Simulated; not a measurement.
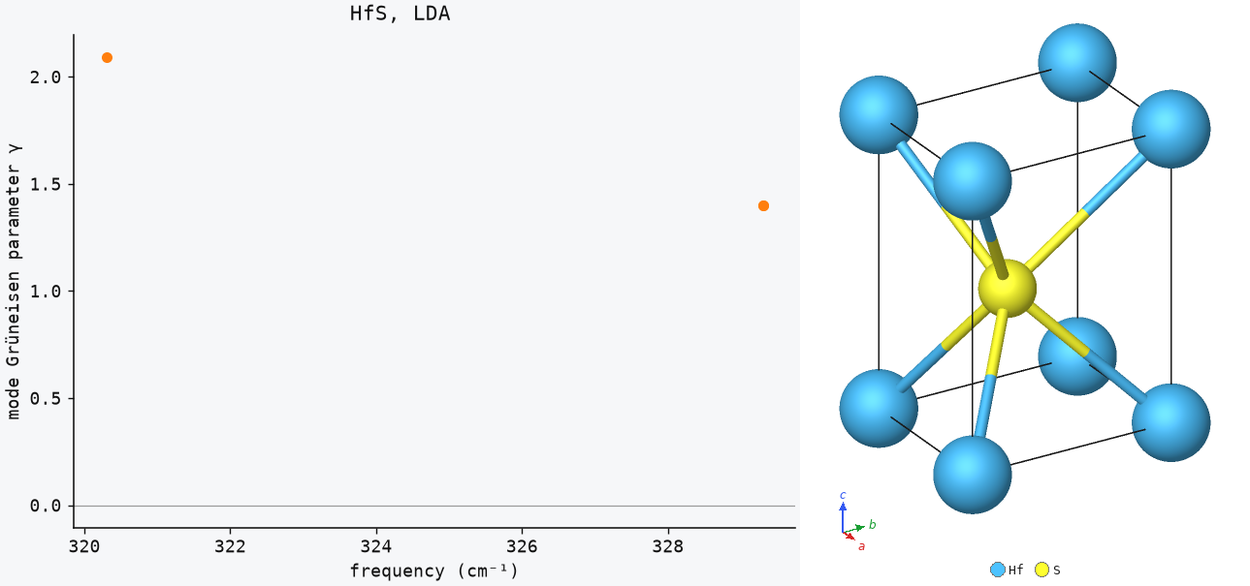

Plotted: mode Grüneisen parameters against frequency for HfS, space group P-6m2 (No. 187). The cell is drawn beside the plot.

The given structure:
```
CELL_PARAMETERS angstrom
3.33576 0.00000 0.00000
-1.66788 2.88885 0.00000
0.00000 0.00000 3.37730
ATOMIC_POSITIONS crystal
Hf 0.00000 0.00000 0.00000
S 0.66667 0.33333 0.50000
```

Computed with an electronic-structure code: mode Grüneisen parameters, minus d ln(frequency) over d ln(volume), from cells at 0.98 and 1.02 times the rest volume with shape and atoms relaxed, modes matched by rank; plane waves with PAW datasets, Γ-centred k mesh. Level: LDA, no spin polarisation.

```
       setting            value
   wave cutoff           420 eV
        k mesh         12×12×12
   occupations      Fermi–Dirac
smearing width          0.15 eV
 phonon method  linear response
        q mesh            1×1×1
```

What range do the mode Grüneisen parameters cover, and does any mode soften under pressure?

Answer. They run from 1.40 to 2.09; none is negative, so every mode shown stiffens under compression.

Limits of the calculation: metal sensitive to the k mesh.

Wall time of the runs: LDA cell relaxation (2 atoms), 9.7 s; LDA fixed-volume relaxation (2 runs, 2 atoms), 63 to 70 s each; LDA phonon run (3 runs), 28 s to 3.1 min each. They ran on one thread of AMD EPYC (Zen 3) or AMD EPYC 9R45 (Zen 5). This isn't a like-for-like benchmark. The hosts were shared, so the times are rough. The program was a development build.
